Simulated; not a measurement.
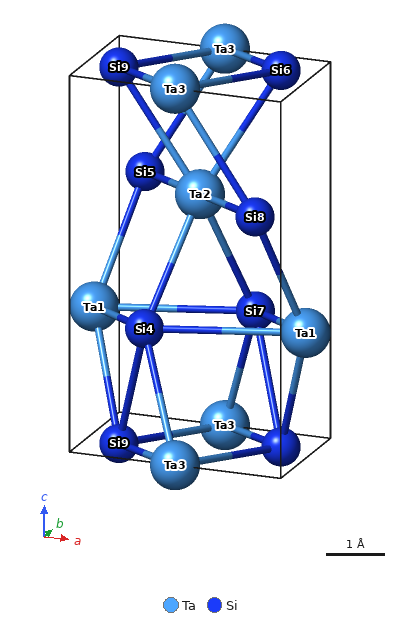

The input geometry of the first run (ball-and-stick view of the cell of the calculation, seen slightly off an axis; atoms are numbered from 1 in the order of the input). An atom can appear more than once, as a periodic image.

# TaSi2: a failed or faulty run and its cure

System: TaSi2 (P6₄22, 9 atoms in the cell).
Method of the first run: DFT, PBE-sol, plane waves, PAW.

The structure derives from an entry of the Crystallography Open Database. Text and figures count atoms from 1; the logs count them from 0 in places.

**The input, the first run**
```yaml
crystal:
  lattice:
    - [4.7839, 0.0, 0.0]
    - [-2.39195, 4.1429789292, 0.0]
    - [0.0, 0.0, 6.57]
  atoms:
    - { symbol: Ta, position: [0.0, 0.5, 0.3333333333] }
    - { symbol: Ta, position: [0.5, 0.5, 0.6666666667] }
    - { symbol: Ta, position: [0.5, 0.0, 0.0] }
    - { symbol: Si, position: [0.31794, 0.15897, 0.3333333333] }
    - { symbol: Si, position: [0.15897, 0.84103, 0.6666666667] }
    - { symbol: Si, position: [0.84103, 0.68206, 0.0] }
    - { symbol: Si, position: [0.68206, 0.84103, 0.3333333333] }
    - { symbol: Si, position: [0.84103, 0.15897, 0.6666666667] }
    - { symbol: Si, position: [0.15897, 0.31794, 0.0] }
hamiltonian:
  xc: PBE-sol
  pseudopotentials: { kind: paw }
kpoints:
  mp_grid: { grid: [7, 7, 4] }
scf:
  occupations: { method: fermi_dirac, width: 0.05 }
  max_iter: 50
output:
  forces: true
  stress: true
  eigenvalues: true
relax:
  f_tol: 0.01
  max_steps: 40
  cell: { stress_tol: 0.05 }
```

Command:
```bash
dft run input.yaml --threads 4 --pin off --max-ram 11264MiB --backend cpu --events-out ev --progress --plain --runs-dir out
```

Hardware: 4 threads of Arm Neoverse V1, 24 GiB of memory available, shared host.

**Output (the first run)**
```
Error: YAML parse error: error: line 17 column 7: hamiltonian.xc: unknown variant `PBE-sol`, expected one of `lda`, `lda-pw`, `pw92`, `pbe`, `pbesol`, `rpbe`, `revpbe`, `blyp`, `pbe0`, `revpbe0`, `b3lyp`, `b3lyp5`, `hse06`, `wpbeh`, `hiss`, `lc_wpbe`, `cam_b3lyp`, `hf`, `r2scan`, `r2scanh`, `r2scan0`, `r2scan50`
  --> <input>:17:7
   |
15 |     - { symbol: Si, position: [0.15897, 0.31794, 0.0] }
16 | hamiltonian:
17 |   xc: PBE-sol
   |       ^ hamiltonian.xc: unknown variant `PBE-sol`, expected one of `lda`, `lda-pw`, `pw92`, `pbe`, `pbesol`, `rpbe`, `revpbe`, `blyp`, `pbe0`, `revpbe0`, `b3lyp`, `b3lyp5`, `hse06`, `wpbeh`, `hiss`, `lc_wpbe`, `cam_b3lyp`, `hf`, `r2scan`, `r2scanh`, `r2scan0`, `r2scan50`
18 |   pseudopotentials: { kind: paw }
19 | kpoints:
   |
```

Question: What went wrong, and how is the input to be mended?

Answer: The input was spoiled on purpose: an unknown functional (`hamiltonian.xc`). The program refused the input: “YAML parse error: error: line 17 column 7: hamiltonian.xc: unknown variant `PBE-sol`, expected one of `lda`, `lda-pw`, `pw92`, `pbe`, `pbesol`, `rpbe`, `revpbe`, `blyp`, `pbe0`, `revpbe0`, `b3lyp`, `b3lyp5`, `hse06`, `wpbeh`, `hiss`, `lc_wpbe`, `cam_b3lyp`, `hf`, `r2scan`, `r2scanh`, `r2scan0`, `r2scan50` …”

A run of the same system that converges differs from this input as follows (lines with − go, lines with + come):
```diff
-  xc: PBE-sol
+  xc: pbesol
-  max_iter: 50
```

**Output, shortened to warnings, some set-up lines, iterations and results (the second run)**
```
Basis set: ecut = 420 eV, 2523 PW (Γ), exchange–correlation on 64×64×90 points (8 copies of the dense FFT grid, shifted against one another)
Symmetry: 12 space group operations
k-points: 24 of 196 (time reversal used)
Initial density: superposition of atomic densities (neutral atoms: chi_scale 0, normalization atom), corrected by the library's trained network
[...]
SCF iter   1: F=—  HF=-33153.716233 eV  |F-HF|=—  |Δ(HF+E_count)|=         —  Δρ=5.15e-3  dr2=4.68e-2  ethr=1.77e-3  ⟨swp⟩=7.0  Hψ=4597  notcnv=0  defer=5
SCF iter   2: F=—  HF=-33153.709081 eV  |F-HF|=—  |Δ(HF+E_count)|=   7.15e-3  Δρ=2.54e-3  dr2=7.00e-3  ethr=7.43e-5  ⟨swp⟩=2.0  Hψ=1309  notcnv=0  defer=21
SCF iter   3: F=—  HF=-33153.708372 eV  |F-HF|=—  |Δ(HF+E_count)|=   7.09e-4  Δρ=6.63e-4  dr2=3.98e-4  ethr=1.11e-5  ⟨swp⟩=2.0  Hψ=1171  notcnv=0  defer=21
SCF iter   4: F=—  HF=-33153.708348 eV  |F-HF|=—  |Δ(HF+E_count)|=   2.48e-5  Δρ=8.51e-5  dr2=9.30e-6  ethr=6.32e-7  ⟨swp⟩=2.0  Hψ=1301  notcnv=0  defer=21
SCF iter   5: F=—  HF=-33153.708430 eV  |F-HF|=—  |Δ(HF+E_count)|=   8.20e-5  Δρ=1.05e-5  dr2=2.01e-7  ethr=1.48e-8  ⟨swp⟩=2.0  Hψ=1401  notcnv=0  defer=22
[... 24 lines ...]
SCF iter   3: F=—  HF=-33153.722141 eV  |F-HF|=—  |Δ(HF+E_count)|=   1.15e-8  Δρ=1.20e-6  dr2=8.79e-10  ethr=1.49e-11  ⟨swp⟩=2.8  Hψ=1730  notcnv=0
SCF iter   4: F=—  HF=-33153.722141 eV  |F-HF|=—  |Δ(HF+E_count)|=  9.46e-11  Δρ=2.79e-7  dr2=1.19e-10  ethr=1.40e-12  ⟨swp⟩=2.7  Hψ=1766  notcnv=0
SCF iter   5: F=-33153.722141 eV  HF=-33153.722141 eV  |F-HF|=1.46e-11  |Δ(HF+E_count)|=  7.28e-12  Δρ=8.37e-8  dr2=6.83e-12  ethr=1.00e-12  ⟨swp⟩=5.3  Hψ=3456  notcnv=0
SCF 5 converged in 5 iterations: F = -33153.722141 eV  dr2 = 6.83e-12
relax step   5: F+E_penalty+E_count = -33153.72214113 eV  Δ(F+E_penalty+E_count) = +4.589e-4 eV  max|allowed force component| = 2.625e-3 eV/Å  Δτ_max = 0.0000 Å  P = +0.002 …
basis re-selected at this cell: Δ(F+E_penalty+E_count) = +4.589e-4 eV, ΔP = -0.006 GPa vs the last step (what re-selecting the basis moved, of the pressure what is left beyond the Pulay correction that the steps carried, after the strain that the cell walked since its last selection, with what the …
SCF converged after 5 iterations
Free energy (F): -33153.722141 eV
Harris-Foulkes:  -33153.722141 eV  (|F-HF|=1.46e-11)
Internal energy: -33153.695922 eV  (E = F + TS)
E sigma→0 (E₀):  -33153.709032 eV
Entropy (-TS):   -0.026219 eV (-2.913 meV/atom)
Fermi energy:    15.287812 eV
--- Per-component energies (eV) ---
  E_band       = -248.489888
  E_kinetic    = 1365.348949
  E_local      = -2326.094388  (includes V_loc(G=0)·N_el)
  E_nonlocal   = 205.478353
  E_hartree    = 890.282766
  E_xc         = -992.798430
  E_vxc        = -910.454939  (∫ρ·V_xc dr)
  E_paw        = -27812.677382  (= ΣΔE_a)
  E_vpaw       = -363.333779  (= ΣTr[D̂ρ^β])
  E_aug_tail   = 0.000461  (compensation charges beyond the density's cutoff)
  E_ewald      = -4484.066554
  E_core_change = 0.830303  (= ΣΔE_core)
  E_smearing   = -0.026219  (= −TS)
  E_closure    = 0.000000  (closes the sum)
  Σ components = -33153.722141   (vs F -33153.722141, Δ=0.00e0)
--- Forces (eV/Å), atoms counted from 1 ---
  atom   1  Ta     0.00000000    -0.00000000     0.00000000
  atom   2  Ta     0.00000000     0.00000000     0.00000000
  atom   3  Ta    -0.00000000     0.00000000    -0.00000000
  atom   4  Si     0.00227336     0.00131252    -0.00000000
  atom   5  Si     0.00227336    -0.00131252     0.00000000
  atom   6  Si    -0.00000000    -0.00262505    -0.00000000
  atom   7  Si    -0.00227336    -0.00131252     0.00000000
  atom   8  Si    -0.00227336     0.00131252    -0.00000000
  atom   9  Si    -0.00000000     0.00262505     0.00000000
  max |Σ_I F_I| component: 5.97e-17 eV/Å
--- Stress (GPa, compression-positive) ---
        0.004692       0.000000      -0.000000
       -0.000000       0.004692       0.000000
       -0.000000       0.000000      -0.002590
  P = ⅓ Tr σ = 0.0023 GPa (0.023 kbar)
--- Relaxed structure (4 steps of the walk, 4 accepted, 1 SCFs on fresh bases) ---
  F+E_penalty+E_count = -33153.72214113 eV   max|allowed force component| = 2.625e-3 eV/Å   (the final SCF, on the basis selected at the relaxed cell)
[...]
```

**The two runs side by side**

```csv
quantity,the first run,the second run
outcome,refused,converged
free energy per atom (eV),–,−3683.7469
gap on the mesh (eV),–,0.00
pressure (GPa),–,0.00
volume per atom (Å³),–,14.29
largest force (eV/Å),–,0.003
SCF iterations,–,24
irreducible k-points,–,24
```

Notes on the second run: Spin–orbit coupling is left out, which matters for Ta.
